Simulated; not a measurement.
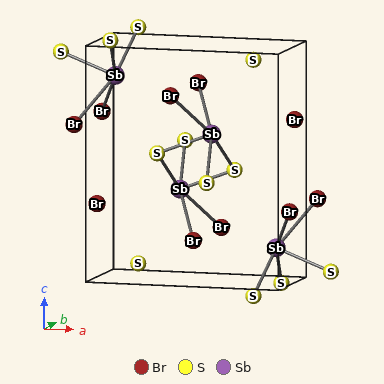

Ball-and-stick drawing of the structure, looking slightly off an axis. Thin lines show the conventional unit cell, with boundary atoms drawn in all their periodic places. Some atoms of the next cells are drawn as well. Cell: a = 8.22 Å, b = 3.95 Å, c = 9.75 Å, α = 90.00°, β = 90.00°, γ = 90.00°.

Its origin is a structure as deposited in the Crystallography Open Database, scaled to 101.5 % of the listed volume. The atoms were relaxed in a fixed cell with DFT, PAW plane waves, LDA.

Q: Characterise what is shown.

A: The stoichiometry is SbSBr. The structure has Pnma (No. 62) symmetry and a primitive orthorhombic lattice. The cell has 12 atoms, namely 4 Sb, 4 S, 4 Br. Br is linked to two Sb in a bent arrangement at about 2.9 Å. S sits among three Sb in a trigonal pyramidal arrangement at about 2.5 to 2.7 Å. Each Sb atom is coordinated by three S and two Br in a distorted square pyramidal arrangement (about 2.5 to 2.7 Å to S, 2.9 Å to Br). The bonds build SbSBr chains along [010].

Electronic-structure method: DFT, PAW plane waves, LDA. Parameters: wavefunction cutoff 420 eV, k-points about 0.25 Å⁻¹ apart, Gaussian smearing of 0.032 eV, no spin polarisation.

Q: Classify it as metallic or gapped, with the value.

A: A semiconductor at this level, with a gap of 1.58 eV on the k-mesh.

Q: How charged are the atoms, by the Bader scheme?

A: Sb +1.20 e; S -0.71 e; Br -0.49 e.

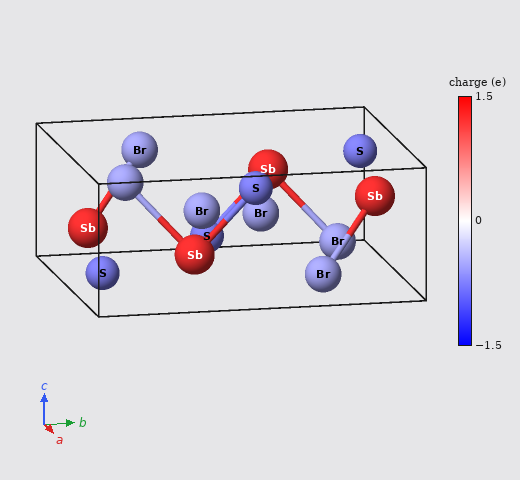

The atoms coloured by those charges. The run's cell of 12 atoms is drawn, so axes and origin can differ from the first picture.

Q: Can this geometry be taken as optimised?

A: No. All forces vanish to within 0.01 eV/Å. The pressure is -1.4 GPa, so the cell would contract.

Cost: the run behind this (12 atoms in its input) took 2.2 min of wall time on 2 threads of Arm Neoverse V1. Command: `dft run input.yaml --threads 2 --pin off --max-ram 3584MiB --backend cpu --events-out ev --progress --plain --runs-dir out`. The host was shared, and the program was a development build.
